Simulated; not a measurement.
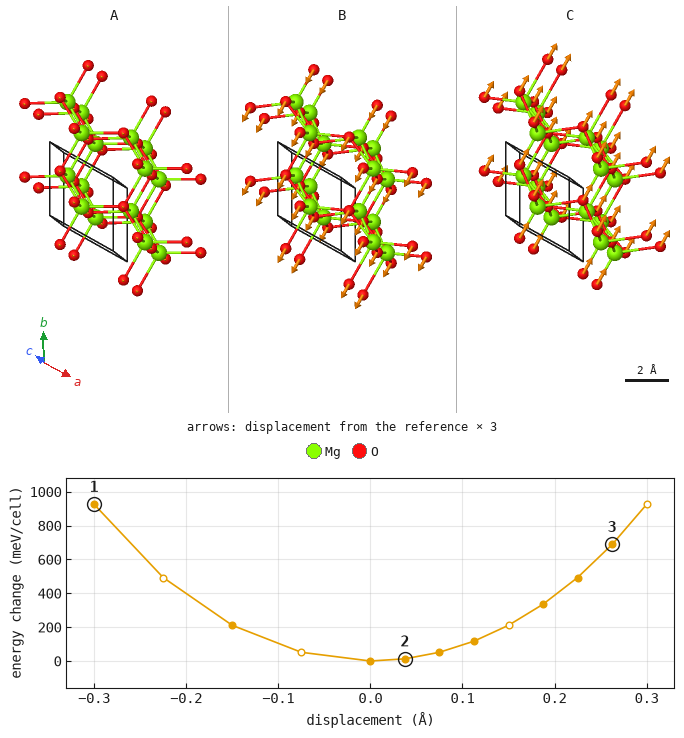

Crystalline MgO (P6_3/mmc): the whole O sublattice is shifted rigidly, towards the nearest copy of atom 2 (Mg) at 2.012 Å, all else fixed. The frames are shuffled; the numbered points of the plot belong to them. Hollow markers are points alike by symmetry, not computed again. The picture is a ball-and-stick view of the cell of the calculation, repeated 2 × 2 × 2 with one cell outlined, seen along the c axis, with a slight tilt. Orange arrows: displacements from the reference.

All numbers below come from DFT r2SCAN, scalar-relativistic, plane waves, PAW. Set-up: plane-wave cutoff 500 eV; k-point mesh 6 × 6 × 6; occupations gaussian; smearing width 0.05 eV; no spin polarisation. Energies (free energies at the smearing named) are counted from the relaxed crystal.

**Which frame belongs to which numbered point?**

Point 1 is frame C (the displacement −0.30 Å, 925 meV/cell); 2 is frame A (the displacement 0.0375 Å, 13 meV/cell); 3 is frame B (the displacement 0.2625 Å, 688 meV/cell). Of the computed points the lowest is at the displacement 0.00 Å, 0 meV/cell. At the ends of the scan the energy is 925 meV/cell (−0.30 Å) and 925 meV/cell (0.30 Å). A fit over the points gives a curvature at zero of about 18 eV/Å² per cell. The well is symmetric. At the highest point the shortest interatomic distance is 1.71 Å, against 2.01 Å in the reference. The distortion takes the space group from P6_3/mmc to Amm2.

Timing: 9 of the runs behind this (r2SCAN single point; inputs of 4 atoms) took 4.6 to 12 s of wall time each (median 9.7 s), on one thread of Arm Neoverse V2. Launch command: `dft run input.yaml --threads 1 --pin off --max-ram 2560MiB --backend cpu --events-out ev --progress --plain --runs-dir out`. The hosts were shared, so the times are rough. The program was a development build.
